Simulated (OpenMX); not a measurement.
**Energy of Sr along an even scaling of the cell**

System: Sr (1 atom in the cell).
Method: Kohn-Sham DFT of a periodic cell, PBE, OpenMX 2013 PBE set, no spin polarisation (OpenMX 3.8.5).

The 7 runs differ only in the geometry, by an even scaling of the cell at fixed fractional positions. The structure derives from an entry of the Crystallography Open Database.

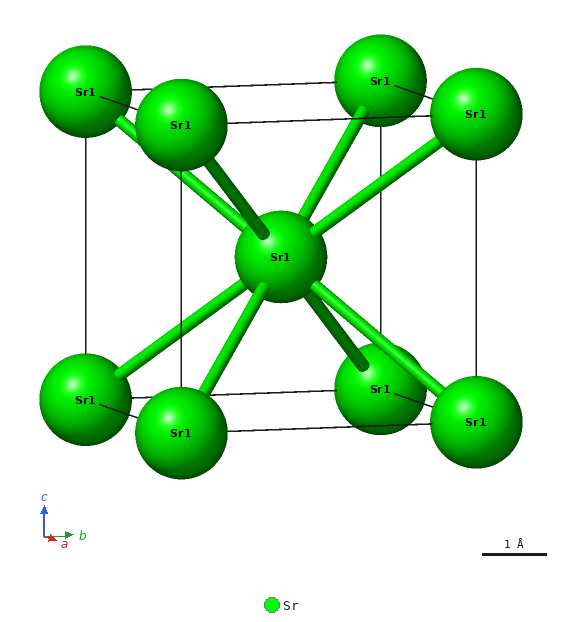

Figure 1. The structure of run 4 (ball-and-stick view of the cell 2 times as large as that of the calculation, set on its symmetry axes, seen slightly off an axis; atoms are numbered from 1 in the order of the input).

### Input of run 4
```
System.CurrrentDirectory             ./
System.Name                          Sr
DATA.PATH                            ./DFT_DATA13
level.of.stdout                      1
level.of.fileout                     0
Species.Number                       1
<Definition.of.Atomic.Species
  Sr  Sr10.0-s3p2d2          Sr_PBE13
Definition.of.Atomic.Species>

Atoms.Number                         1
Atoms.SpeciesAndCoordinates.Unit     FRAC
<Atoms.SpeciesAndCoordinates
    1  Sr    0.0000000000    0.0000000000    0.0000000000   5.000  5.000
Atoms.SpeciesAndCoordinates>

Atoms.UnitVectors.Unit               Ang
<Atoms.UnitVectors
    -2.4350000000    2.4350000000    2.4350000000
     2.4350000000   -2.4350000000    2.4350000000
     2.4350000000    2.4350000000   -2.4350000000
Atoms.UnitVectors>

scf.XcType                           GGA-PBE
scf.SpinPolarization                 off
scf.ElectronicTemperature            580.226
scf.energycutoff                     260.0
scf.maxIter                          100
scf.EigenvalueSolver                 band
scf.Kgrid                            9 9 9
scf.Mixing.Type                      rmm-diisk
scf.Init.Mixing.Weight               0.05
scf.Min.Mixing.Weight                0.001
scf.Max.Mixing.Weight                0.3
scf.Mixing.History                   25
scf.Mixing.StartPulay                8
scf.criterion                        1.0e-8
scf.stress.tensor                    on
MD.Type                              nomd
```

Command:
```bash
openmx Sr.dat -nt 1 > Sr.std
```

Run 3 has the same physical settings and fractional positions; its lattice vectors (Å) are:
```
  -2.418657    2.418657    2.418657
   2.418657   -2.418657    2.418657
   2.418657    2.418657   -2.418657
```

### Results, with one run withheld

```tsv
run	volume per atom (Å³)	free energy per atom, from the lowest run given (meV)
1	54.286	0.00
2	55.441	0.41
3	56.596	?
4	57.751	5.61
5	58.906	10.05
6	60.061	15.63
7	61.216	22.33
```

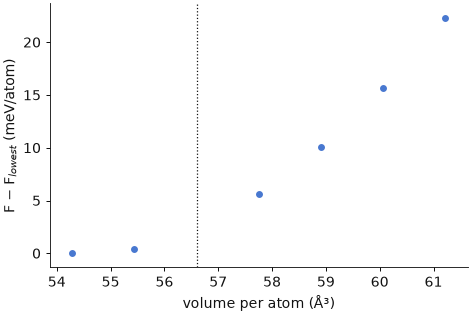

Figure 2. Free energy per atom of the runs given; the dotted line marks run 3.

Estimate the energy of run 3 from the others.

A cubic polynomial in V^(−2/3) (the Birch–Murnaghan form), fitted to the 6 runs given, misses them by at most 0.03 meV per atom. With x = V^(−2/3) − 0.06685 Å⁻², it reads F = 5.9345 − 4479.7 x + 8.5659e+05 x² − 6.4792e+06 x³ (meV per atom). At run 3 it gives 2.34 meV per atom, and the run itself gives 2.24. The fit has its minimum at 54.523 Å³ per atom, where V d²F/dV² gives 10.2 GPa: the bulk modulus at this level, since symmetry fixes the shape and the positions.

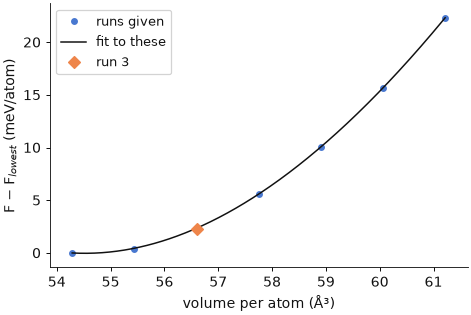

Figure 3. The fit and the withheld run.

### Some lines of the output (run 3)
```
[...]
  Cell_Volume =    381.926216841437 (Bohr^3)
        Total energy (Hartree) at MD = 1
   kloop=0
   kloop=1
   kloop=364
```

Notes: With a small basis of atomic orbitals these values can differ much from converged plane-wave results.

Timing: 7 timed runs behind this (PBE single point) took 31 to 39 s of wall time each (median 36 s), on one thread of Arm Neoverse V1. The hosts were shared with other jobs.
